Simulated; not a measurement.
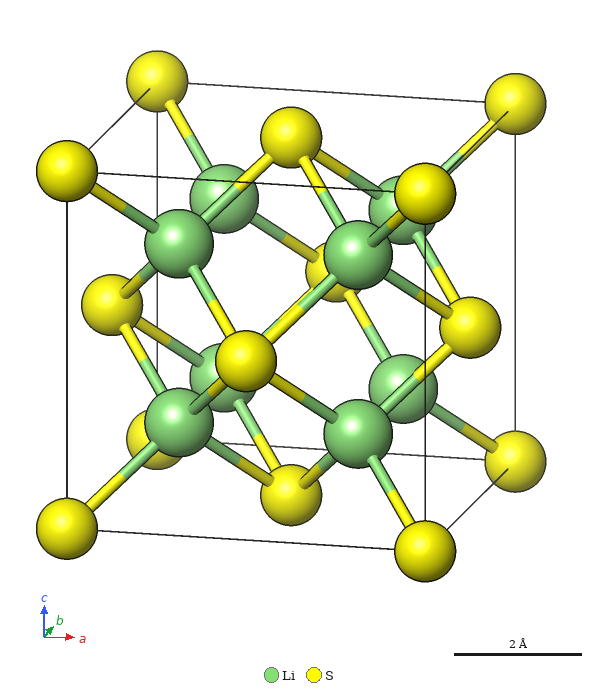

Reference structure: a symmetric starting cell of Li2S (made from another compound by putting Li in place of Na). The picture is a ball-and-stick view of the conventional cell (4 times the calculation's cell), seen slightly off an axis. Lengths and directions refer to the drawn axes.

The calculation used DFT PBEsol, scalar-relativistic, plane waves, PAW. (plane-wave cutoff 420 eV; k-point mesh 8 × 8 × 8; occupations gaussian; smearing width 0.02 eV; no spin polarisation)

Change: All lengths are scaled by +3.3 % (volume +10.1 %), the atoms keeping their fractional coordinates. No relaxation follows. The starting cell wasn't computed here and needn't be at equilibrium, so the pressure needn't be due to the change alone.

Input
```yaml
crystal:
  lattice:
    - [0.0, 3.0176992933, 3.0176992933]
    - [3.0176992933, 0.0, 3.0176992933]
    - [3.0176992933, 3.0176992933, 0.0]
  atoms:
    - { symbol: Li, position: [0.25, 0.25, 0.25] }
    - { symbol: Li, position: [0.75, 0.75, 0.75] }
    - { symbol: S, position: [0.0, 0.0, 0.0] }
basis:
  ecutwfc: 420
kpoints:
  mp_grid: { grid: [8, 8, 8] }
hamiltonian:
  xc: pbesol
scf:
  occupations: { method: gaussian, width: 0.02 }
output:
  forces: true
  stress: true
  eigenvalues: true
```

Predict the response.

The pressure is −5.6 GPa (not all of it need come from the change, since the unchanged cell can be under pressure at this level too). All forces vanish by symmetry. Among the bonded contacts that change: Li–S 2.531 → 2.613 Å. The space group stays Fm-3m (No. 225).

Drawn alike, the variant:

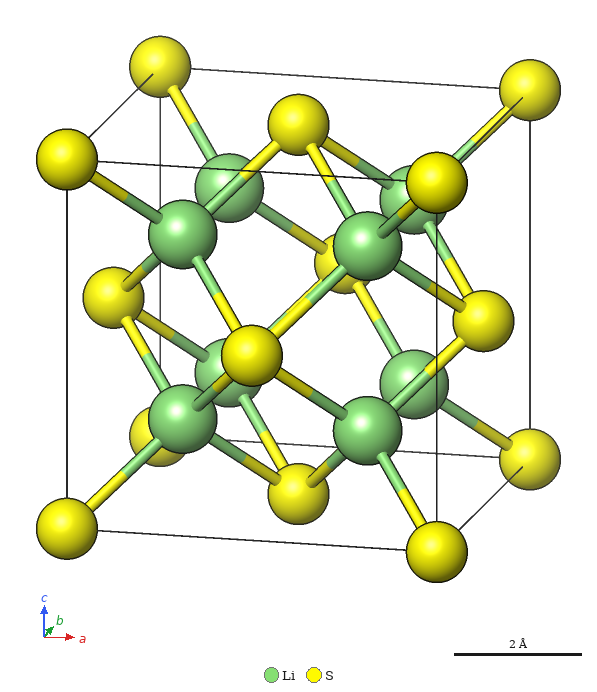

Time and hardware: the PBEsol single point behind this (3 atoms in its input) took 0.66 s (wall time) on one thread (processor not recorded). The program was a development build.
